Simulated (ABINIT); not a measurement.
## Optical-spectrum calculation of Ga (part 2 of 2)

Ga (Cmcm, 2 atoms in the cell); Kohn-Sham DFT of a periodic cell, PBEsol, PseudoDojo NC SR PBEsol v0.4.1 standard, no spin polarisation (ABINIT 10.8.3); cutoff 979.61 eV, 16×16×12 k-mesh, fermi-dirac of 0.136 eV. The structure derives from an entry of the Crystallography Open Database.

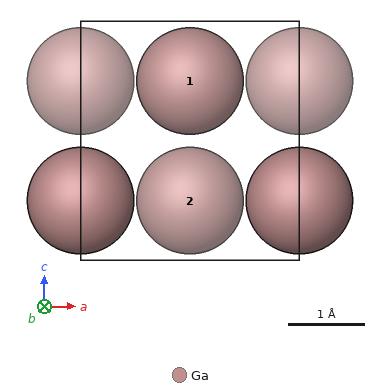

**Figure 1.** The structure (spheres-only view of the cell 2 times as large as that of the calculation, set on its symmetry axes, along the b axis; atoms are numbered from 1 in the order of the input). An atom can appear more than once, as a periodic image.

### Output, continued
```
 cartesian forces (hartree/bohr) at end:
    1     -0.00000000000000    -0.00393239983625     0.00000000000000
    2      0.00000000000000     0.00393239983625    -0.00000000000000
 frms,max,avg= 2.2703721E-03 3.9323998E-03   0.000E+00  0.000E+00  0.000E+00 h/b

 cartesian forces (eV/Angstrom) at end:
    1     -0.00000000000000    -0.20221212986065     0.00000000000000
    2      0.00000000000000     0.20221212986065    -0.00000000000000
 frms,max,avg= 1.1674723E-01 2.0221213E-01   0.000E+00  0.000E+00  0.000E+00 e/A
 length scales=  8.155810350500  8.155810350500  5.990431815100 bohr
              =  4.315868971003  4.315868971003  3.169999997869 angstroms
 Fermi (or HOMO) energy (hartree) =   0.20434   Average Vxc (hartree)=  -0.41236
 Eigenvalues (hartree) for nkpt= 511  k points:
 kpt#   1, nband= 17, wtk=  0.00033, kpt=  0.0000  0.0000  0.0000 (reduced coord)
  -0.35183   -0.35116   -0.34840   -0.34810   -0.34113   -0.34008   -0.33940   -0.33874
  -0.33844   -0.33291   -0.20851    0.12126    0.14659    0.31101    0.44601    0.49226
   0.52624
      occupation numbers for kpt#   1
   2.00000    2.00000    2.00000    2.00000    2.00000    2.00000    2.00000    2.00000
   2.00000    2.00000    2.00000    2.00000    1.99998    0.00000    0.00000    0.00000
   0.00000
 prteigrs : prtvol=0 or 1, do not print more k-points.

--- !EnergyTerms
iteration_state     : {dtset: 1, }
comment             : Components of total free energy in Hartree
kinetic             :  1.25204782526356E+02
hartree             :  4.01434780635953E+01
xc                  : -4.13967137861876E+01
Ewald energy        : -9.63907045295502E+01
psp_core            :  5.05390115610805E+00
local_psp           : -1.09211923022930E+02
non_local_psp       : -7.61016174480023E+01
internal            : -1.52698797040611E+02
'-kT*entropy'       : -1.79070615453444E-03
total_energy        : -1.52700587746766E+02
total_energy_eV     : -4.15519467316556E+03
band_energy         : -6.63866953985124E+00
...

 Cartesian components of stress tensor (hartree/bohr^3)
  sigma(1 1)=  1.89862327E-04  sigma(3 2)=  0.00000000E+00
  sigma(2 2)=  1.07297159E-04  sigma(3 1)=  0.00000000E+00
  sigma(3 3)=  8.53698387E-05  sigma(2 1)=  0.00000000E+00

-Cartesian components of stress tensor (GPa)         [Pressure= -3.7515E+00 GPa]
- sigma(1 1)=  5.58594252E+00  sigma(3 2)=  0.00000000E+00
- sigma(2 2)=  3.15679141E+00  sigma(3 1)=  0.00000000E+00
- sigma(3 3)=  2.51166737E+00  sigma(2 1)=  0.00000000E+00

================================================================================
== DATASET  2 ==================================================================

--- !DatasetInfo
iteration_state: {dtset: 2, }
dimensions: {natom: 2, nkpt: 511, mband: 23, nsppol: 1, nspinor: 1, nspden: 1, mpw: 2640, }
cutoff_energies: {ecut:  36.0, pawecutdg:  -1.0, }
electrons: {nelect:   2.60000000E+01, charge:   0.00000000E+00, occopt:   3.00000000E+00, tsmear:   4.99790782E-03, }
meta: {optdriver: 0, ionmov: 0, optcell: 0, iscf: -3, paral_kgb: 0, }
...

 mkfilename : getden/=0, take file _DEN from output of DATASET   1.

 Real(R)+Recip(G) space primitive vectors, cartesian coordinates (Bohr,Bohr^-1):
 R(1)=  2.7401029 -7.6817367  0.0000000  G(1)=  0.1824749 -0.0650894  0.0000000
 R(2)=  2.7401029  7.6817367  0.0000000  G(2)=  0.1824749  0.0650894  0.0000000
 R(3)=  0.0000000  0.0000000  5.9904318  G(3)=  0.0000000  0.0000000  0.1669329
 Unit cell volume ucvol=  2.5218219E+02 bohr^3
 Angles (23,13,12)=  9.00000000E+01  9.00000000E+01  1.40737003E+02 degrees

 getcut: wavevector=  0.0000  0.0000  0.0000  ngfft=  48  48  36
         ecut(hartree)=     36.000   => boxcut(ratio)=   2.17983
--------------------------------------------------------------------------------

================================================================================

--- !BeginCycle
iteration_state: {dtset: 2, }
solver: {iscf: -3, nstep: 120, nline: 4, wfoptalg: 0, }
tolerances: {tolwfr: 1.00E-12, }
...

     iter   Etot(hartree)      deltaE(h)  residm     vres2
 Non-SCF case, kpt    1 (  0.00000  0.00000  0.00000), residuals and eigenvalues=
  1.46E-13  1.99E-13  1.97E-13  5.89E-13  7.65E-13  5.66E-13  1.90E-13  1.71E-13
  8.71E-13  2.53E-13  6.95E-13  3.44E-13  6.23E-13  6.30E-13  7.96E-13  6.84E-13
  6.56E-13  1.48E-13  3.04E-13  2.34E-13  8.26E-13  4.53E-11  4.52E-11
 -3.5183E-01 -3.5116E-01 -3.4840E-01 -3.4810E-01 -3.4113E-01 -3.4008E-01
 -3.3940E-01 -3.3874E-01 -3.3844E-01 -3.3291E-01 -2.0851E-01  1.2126E-01
  1.4659E-01  3.1101E-01  4.4601E-01  4.9226E-01  5.2624E-01  5.8895E-01
  6.1831E-01  6.3428E-01  6.7601E-01  7.3901E-01  8.1453E-01
 prteigrs : prtvol=0 or 1, do not print more k-points.

--- !ResultsGS
iteration_state: {dtset: 2, }
comment   : Summary of ground state results
lattice_vectors:
- [  2.7401029,  -7.6817367,   0.0000000, ]
- [  2.7401029,   7.6817367,   0.0000000, ]
- [  0.0000000,   0.0000000,   5.9904318, ]
lattice_lengths: [   8.15581,    8.15581,    5.99043, ]
lattice_angles: [ 90.000,  90.000, 140.737, ] # degrees, (23, 13, 12)
lattice_volume:   2.5218219E+02
convergence: {deltae:  0.000E+00, res2:  0.000E+00, residm:  9.994E-13, diffor:  0.000E+00, }
etotal    :  -1.52700588E+02
entropy   :   0.00000000E+00
fermie    :   2.04339565E-01
cartesian_stress_tensor: null
pressure_GPa: null
xred      :
- [  1.3300E-01,   8.6700E-01,   7.5000E-01, Ga]
- [  8.6700E-01,   1.3300E-01,   2.5000E-01, Ga]
cartesian_forces: null
force_length_stats: {min: null, max: null, mean: null, }
...

 Integrated electronic density in atomic spheres:
 ------------------------------------------------
 Atom  Sphere_radius  Integrated_density
    1        2.00000         10.78124964
    2        2.00000         10.78124964
================================================================================

 ----iterations are completed or convergence reached----

 Mean square residual over all n,k,spin=   50.087E-14; max=  99.944E-14
 reduced coordinates (array xred) for    2 atoms
       0.133000000000      0.867000000000      0.750000000000
       0.867000000000      0.133000000000      0.250000000000

 cartesian coordinates (angstrom) at end:
    1      1.44999999886832     2.98370999810060     2.37749999840149
    2      1.44999999886832    -2.98370999810060     0.79249999946716
 length scales=  8.155810350500  8.155810350500  5.990431815100 bohr
              =  4.315868971003  4.315868971003  3.169999997869 angstroms
 Eigenvalues (hartree) for nkpt= 511  k points:
 kpt#   1, nband= 23, wtk=  0.00033, kpt=  0.0000  0.0000  0.0000 (reduced coord)
  -0.35183   -0.35116   -0.34840   -0.34810   -0.34113   -0.34008   -0.33940   -0.33874
  -0.33844   -0.33291   -0.20851    0.12126    0.14659    0.31101    0.44601    0.49226
   0.52624    0.58895    0.61831    0.63428    0.67601    0.73901    0.81453
      occupation numbers for kpt#   1
   2.00000    2.00000    2.00000    2.00000    2.00000    2.00000    2.00000    2.00000
   2.00000    2.00000    2.00000    2.00000    1.99998    0.00000    0.00000    0.00000
   0.00000    0.00000    0.00000    0.00000    0.00000    0.00000    0.00000
 prteigrs : prtvol=0 or 1, do not print more k-points.

--- !EnergyTerms
iteration_state     : {dtset: 2, }
comment             : Components of total free energy in Hartree
kinetic             :  1.25204782583667E+02
hartree             :  4.01434780635953E+01
xc                  : -4.13967137861876E+01
Ewald energy        : -9.63907045295502E+01
psp_core            :  5.05390115610805E+00
local_psp           : -1.09211923022930E+02
non_local_psp       : -7.61016174631919E+01
internal            : -1.52698796998489E+02
'-kT*entropy'       : -1.79070615269695E-03
total_energy        : -1.52700587704642E+02
...

--- !EnergyTermsDC
iteration_state     : {dtset: 2, }
comment             : '"Double-counting" decomposition of free energy'
band_energy         : -6.63866937183410E+00
Ewald energy        : -9.63907045295502E+01
psp_core            :  5.05390115610805E+00
xc_dc               : -5.47233242953326E+01
internal            : -1.52698797040609E+02
'-kT*entropy'       : -1.79070615269695E-03
total_energy_dc     : -1.52700587746762E+02
...

================================================================================
== DATASET  3 ==================================================================

--- !DatasetInfo
iteration_state: {dtset: 3, }
dimensions: {natom: 2, nkpt: 511, mband: 19, nsppol: 1, nspinor: 1, nspden: 1, mpw: 2640, }
cutoff_energies: {ecut:  36.0, pawecutdg:  -1.0, }
electrons: {nelect:   2.60000000E+01, charge:   0.00000000E+00, occopt:   3.00000000E+00, tsmear:   4.99790782E-03, }
meta: {optdriver: 8, wfk_task: 7, }
...

 mkfilename : getwfk/=0, take file _WFK from output of DATASET   2.

--------------------------------------------------------------------------------

 Computation of velocity matrix elements (DDK)

 Parameters extracted from the Abinit header:
    ecut:     36.0
    nkpt:    3072
    mband:   23
    nsppol:  1
    nspinor: 1
    useylm:  0
    inclvkb: 2
    bmin: 1, bmax: 23
    Computing diagonal and off-diagonal matrix elements
    Between band index bmin: 1, bmax: 23

== END DATASET(S) ==============================================================
================================================================================

 -outvars: echo values of variables after computation  --------
            acell      8.1558103505E+00  8.1558103505E+00  5.9904318151E+00 Bohr
           etotal1    -1.5270058775E+02
           etotal2    -1.5270058775E+02
           etotal3     0.0000000000E+00
            fcart1    -1.0065674666E-18 -3.9323998362E-03  1.5802418181E-30
                       1.0065674666E-18  3.9323998362E-03 -1.5802418181E-30
            fcart3     0.0000000000E+00  0.0000000000E+00  0.0000000000E+00
                       0.0000000000E+00  0.0000000000E+00  0.0000000000E+00
            rprim      3.3596942090E-01 -9.4187289390E-01  0.0000000000E+00
                       3.3596942090E-01  9.4187289390E-01  0.0000000000E+00
                       0.0000000000E+00  0.0000000000E+00  1.0000000000E+00
           strten1     1.8986232718E-04  1.0729715904E-04  8.5369838650E-05
                       0.0000000000E+00  0.0000000000E+00  0.0000000000E+00
           strten3     0.0000000000E+00  0.0000000000E+00  0.0000000000E+00
                       0.0000000000E+00  0.0000000000E+00  0.0000000000E+00
           xangst      1.4499999989E+00  2.9837099981E+00  2.3774999984E+00
                       1.4499999989E+00 -2.9837099981E+00  7.9249999947E-01
             xred      1.3300000000E-01  8.6700000000E-01  7.5000000000E-01
                       8.6700000000E-01  1.3300000000E-01  2.5000000000E-01
 Calculation completed.
```

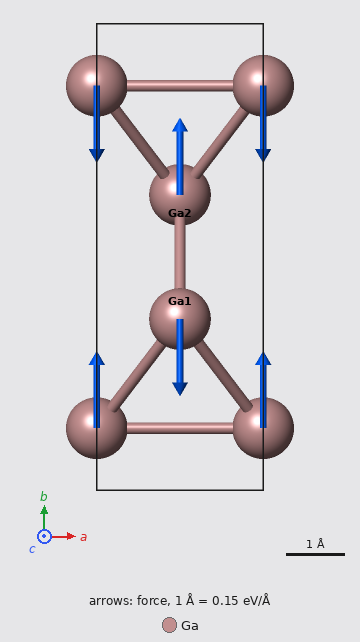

**Figure 2.** Forces on the atoms as blue arrows (ball-and-stick view of the cell 2 times as large as that of the calculation, set on its symmetry axes, along the c axis; atoms are numbered from 1 in the order of the input). The largest act on Ga1, Ga2 (0.20 eV/Å). The geometry is not a stationary point of this energy.

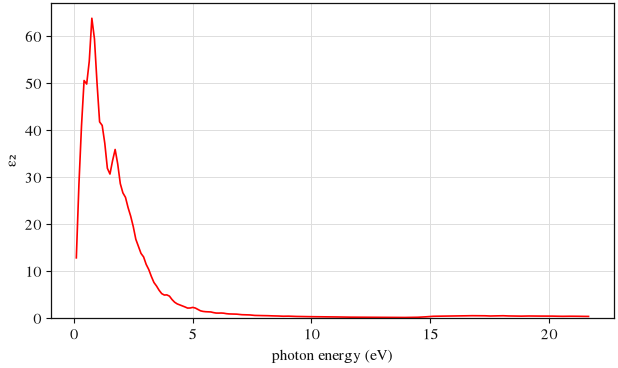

**Figure 3.** Imaginary part of the dielectric function (first component that the program prints). The highest peak, 63.8, lies at 0.76 eV.

This output came from the following input.

### Input file
```
ndtset 3

pp_dirpath "./"
pseudos "Ga.upf"

acell 8.1558103505 8.1558103505 5.9904318151
rprim
     0.3359694209    -0.9418728939     0.0000000000
     0.3359694209     0.9418728939     0.0000000000
     0.0000000000     0.0000000000     1.0000000000
ntypat 1
znucl 31
natom 2
typat 1 1
chkprim 0
chksymtnons 0
tolsym 1.0e-6
xred
   0.1330000000   0.8670000000            3/4
   0.8670000000   0.1330000000            1/4

ecut 36.0

ngkpt 16 16 12
nshiftk 1
shiftk 0.0 0.0 0.0
istwfk *1

ixc -116133

occopt 3
tsmear 0.136 eV

nstep 80

iomode 3
prteig 0
prtebands 0

nband1 17
tolvrs1 1.0e-12
prtden1 1
prtwf1 0
kptopt1 1

iscf2 -3
getden2 1
nband2 23
nbdbuf2 4
tolwfr2 1.0e-12
nstep2 120
prtden2 0
kptopt2 1

optdriver3 8
wfk_task3 "wfk_optics_fullbz"
getwfk3 2
nband3 19
kptopt3 1
prtevk3 1
inclvkb3 2
```

### File optic.abi
```
&FILES
 ddkfile_1 = 'runo_DS3_1_EVK.nc',
 ddkfile_2 = 'runo_DS3_2_EVK.nc',
 ddkfile_3 = 'runo_DS3_3_EVK.nc',
 wfkfile = 'runo_DS3_WFK.nc'
/
&PARAMETERS
 broadening = 0.005512,
 domega = 0.002,
 maxomega = 0.8,
 scissor = 0.000000,
 tolerance = 0.002
/
&COMPUTATIONS
 num_lin_comp = 3,
 lin_comp = 11,22,33,
 num_nonlin_comp = 0
/
```

Command:
```bash
mpirun --bind-to none -np 4 abinit run.abi > log 2>&1
optic optic.abi > optic.log 2>&1
```

### Results in brief

```csv
quantity,value
outcome,converged
space group (tolerance 0.01 Å),Cmcm (63)
electrons treated,26
free energy,−4155.1947 eV
Fermi energy,5.560 eV
gap on the k-point mesh,none (metallic)
pressure,−3.75 GPa
largest force (length of the vector),0.202 eV/Å
hardware,"4 threads of Arm Neoverse V2, 24 GiB of memory available, shared host"
```

Further notes kept with the run: Slow version without MPI-IO support. Processors send data to master. Points of doubt noted for this run: no intraband term.
